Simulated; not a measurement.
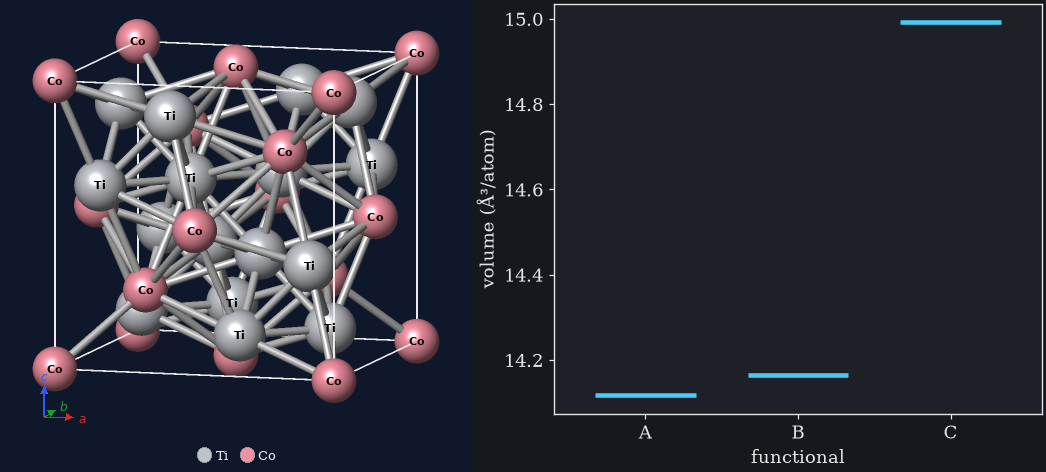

The figure shows the volume by functional for Ti₂Co, space group Fd-3m (No. 227). The labels are replaced by letters. In alphabetical order the cases are: PBE; PBE+D3(BJ); PBEsol. The conventional cell is drawn beside the plot.

Starting cell:
```yaml
crystal:
  lattice:
    - [0.00000, 3.55086, 3.55086]
    - [3.55086, 0.00000, 3.55086]
    - [3.55086, 3.55086, 0.00000]
  atoms:
    - { symbol: Ti, position: [0.12500, 0.12500, 0.12500] }
    - { symbol: Ti, position: [0.62500, 0.12500, 0.12500] }
    - { symbol: Ti, position: [0.12500, 0.12500, 0.62500] }
    - { symbol: Ti, position: [0.12500, 0.62500, 0.12500] }
    - { symbol: Co, position: [0.50000, 0.50000, 0.50000] }
    - { symbol: Co, position: [0.75000, 0.75000, 0.75000] }
```

Method: volume and cell lengths of one structure relaxed by several density functionals; plane waves with PAW datasets, Γ-centred k mesh. All runs: collinear spin. The state reached is ferromagnetic.

```
       setting     value
   occupations  Gaussian
smearing width    0.1 eV
```

The space group named is that of the starting cell.

Which letter stands for which functional?

A: PBE+D3(BJ) (14.1 Å³/atom); B: PBEsol (14.2 Å³/atom); C: PBE (15.0 Å³/atom).

Wall-clock times with 6 atoms in the input, where recorded: PBE cell relaxation, 83 s; PBE+D3(BJ) cell relaxation, 1.7 min; PBEsol cell relaxation, 1.8 min. They ran on one thread of Intel Xeon 6975P-C (Granite Rapids). The times give a sense of scale, and aren't a controlled comparison. The hosts were shared with other jobs. The program was a development build.
